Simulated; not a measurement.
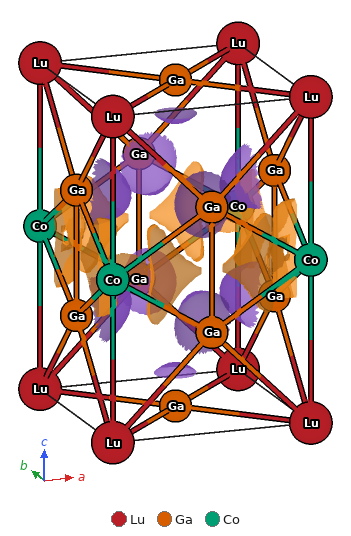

Figure 1: LuGa₅Co. Bonding charge density, ρ(crystal) − Σ ρ(neutral atoms): orange surfaces at +0.04 and purple ones at −0.04 e/Å³, in the conventional cell seen slightly off an axis (the regions close to the nuclei are left out). Cores are masked to 1.0 Å (Lu), 0.8 Å (Ga) and 0.8 Å (Co).

Space group P4/mmm; computed without spin polarisation. The cell comes from a database of computed structures, not from a measurement.

All numbers below come from an electronic-structure code, DFT PBE, scalar-relativistic, plane waves, PAW.

Core electrons are frozen (PAW), so the fields are smoothed inside the atomic spheres.

What does the deformation density say about the bonding?

Co–Ga (2.47 Å): Δρ is +0.05 e/Å³ at the midpoint.
- Ga–Ga (2.60 Å): Δρ is +0.04 e/Å³ at the midpoint.
- Ga–Lu (2.96 Å): Δρ is about zero at the midpoint.
- Co–Lu (3.38 Å): Δρ is about zero at the midpoint.
- Over the whole cell, outside the masked cores, the largest gain, 0.05 e/Å³, lies 1.4 Å from a cobalt nucleus and 1.5 Å from a gallium one, and the largest loss lies at the edge of the masked core of Ga.
- In all about 0.19 e an atom is rearranged against the free atoms.
- Bader charges: Lu +1.36, Ga −0.49 to −0.09 and Co −0.52 e. Among metals such charges hang on how the charge between the atoms is shared out.

Cost of the run: 82 s on 2 threads of Arm Neoverse N1 (shared host), peak memory 0.66 GiB.
